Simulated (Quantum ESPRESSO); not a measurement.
# CaF₂: 7 runs along one coordinate

System: CaF₂ (Fm-3m, 3 atoms in the cell).
Method: Kohn-Sham DFT of a periodic cell, PBE with D3(BJ), PseudoDojo 0.4.1 SR PBE standard, no spin polarisation (Quantum ESPRESSO 7.5).

The 7 runs differ only in the geometry, by an even scaling of the cell at fixed fractional positions. The structure derives from an entry of the Crystallography Open Database.

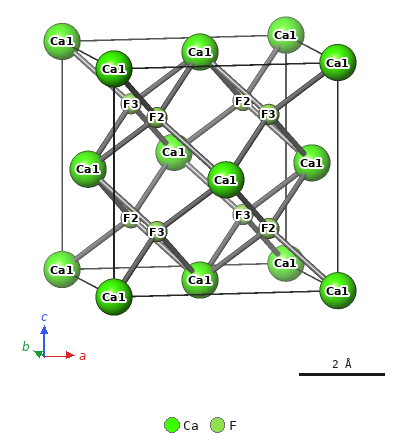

Figure 1. The structure of run 4 (ball-and-stick view of the cell 4 times as large as that of the calculation, set on its symmetry axes, seen slightly off an axis; atoms are numbered from 1 in the order of the input).

**Input of run 4**
```
&CONTROL
  calculation = 'scf'
  prefix = 'pwscf'
  outdir = './tmp'
  pseudo_dir = './pseudo'
  tprnfor = .true.
  tstress = .true.
  disk_io = 'nowf'
/
&SYSTEM
  ibrav = 0
  nat = 3
  ntyp = 2
  ecutwfc = 84
  nbnd = 19
  occupations = 'smearing'
  smearing = 'fd'
  degauss = 0.00367493
  vdw_corr = 'grimme-d3'
  dftd3_version = 4
/
&ELECTRONS
  conv_thr = 6d-10
  electron_maxstep = 120
  mixing_beta = 0.5
/
ATOMIC_SPECIES
Ca    40.0780 Ca.upf
F     18.9984 F.upf
CELL_PARAMETERS angstrom
   0.0000000000    2.7310000000    2.7310000000
   2.7310000000    0.0000000000    2.7310000000
   2.7310000000    2.7310000000    0.0000000000
ATOMIC_POSITIONS crystal
Ca     0.0000000000    0.0000000000    0.0000000000
F      0.7500000000    0.7500000000    0.7500000000
F      0.2500000000    0.2500000000    0.2500000000
K_POINTS automatic
8 8 8 0 0 0
```

Command:
```bash
OMP_NUM_THREADS=1 pw.x -in pw.in > pw.out
```

Run 5 differs from it as follows:
```diff
-   0.0000000000    2.7310000000    2.7310000000
-   2.7310000000    0.0000000000    2.7310000000
-   2.7310000000    2.7310000000    0.0000000000
+   0.0000000000    2.7490866198    2.7490866198
+   2.7490866198    0.0000000000    2.7490866198
+   2.7490866198    2.7490866198    0.0000000000
```

**Results, with one run withheld**

| run | volume per atom (Å³) | free energy per atom, from the lowest run given (meV) | pressure (GPa) | gap on the mesh (eV) |
| --- | --- | --- | --- | --- |
| 1 | 12.764 | 15.20 | 6.08 | 7.71 |
| 2 | 13.036 | 6.75 | 3.90 | 7.58 |
| 3 | 13.308 | 1.81 | 1.95 | 7.45 |
| 4 | 13.579 | 0.00 | 0.20 | 7.33 |
| 5 | 13.851 | ? | ? | ? |
| 6 | 14.122 | 4.52 | −2.78 | 7.10 |
| 7 | 14.394 | 10.30 | −4.04 | 6.99 |

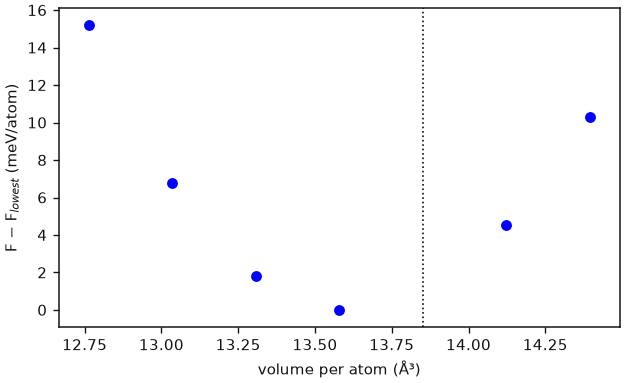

Figure 2. Free energy per atom of the runs given; the dotted line marks run 5.

What should run 5 give?

A cubic polynomial in V^(−2/3) (the Birch–Murnaghan form), fitted to the 6 runs given, misses them by under 0.01 meV per atom. With x = V^(−2/3) − 0.17626 Å⁻², it reads F = 0.17214 + 439.96 x + 2.5504e+05 x² + 3.3759e+05 x³ (meV per atom). At run 5 it gives 1.01 meV per atom, and the run itself gives 1.00. The slope of the fit gives a pressure −dF/dV of −1.36 GPa there, and the run prints −1.37 GPa. The fit has its minimum at 13.614 Å³ per atom, where V d²F/dV² gives 81.8 GPa: the bulk modulus at this level, since symmetry fixes the shape and the positions. The gap on the mesh goes, without turning, from 7.71 eV in run 1 to 6.99 eV in run 7; run 5 has 7.21 eV. These are gaps of this functional on this mesh, which can miss the band edges; they aren't the measured gap.

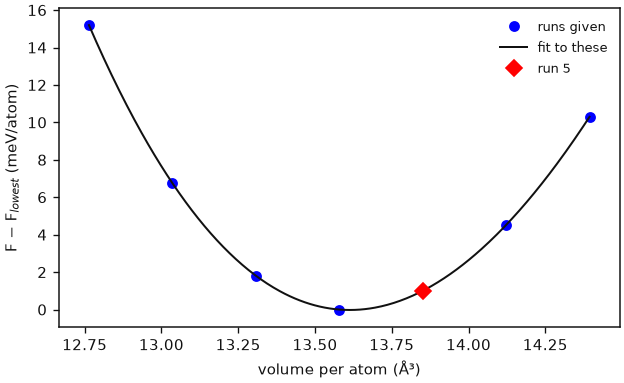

Figure 3. The fit and the withheld run.

**Some lines of the output (run 5)**
```
[...]
     number of k points=    29  Fermi-Dirac smearing, width (Ry)=  0.0037
     total energy              =    -176.50490787 Ry
     total energy              =    -176.59360010 Ry
     total energy              =    -176.60318702 Ry
     total energy              =    -176.60349935 Ry
     total energy              =    -176.60350744 Ry
     total energy              =    -176.60350950 Ry
     total energy              =    -176.60351004 Ry
     total energy              =    -176.60351010 Ry
     the Fermi energy is     7.0383 ev
!    total energy              =    -176.60351010 Ry
     The total energy is F=E-TS. E is the sum of the following terms:
     Computing stress (Cartesian axis) and pressure
          total   stress  (Ry/bohr**3)                   (kbar)     P=      -13.74
```

Timing: 7 timed runs behind this (PBE+D3(BJ) single point; inputs of 3 atoms) took 36 to 41 s of wall time each (median 38 s), on one thread of Arm Neoverse V1. The hosts were shared with other jobs.
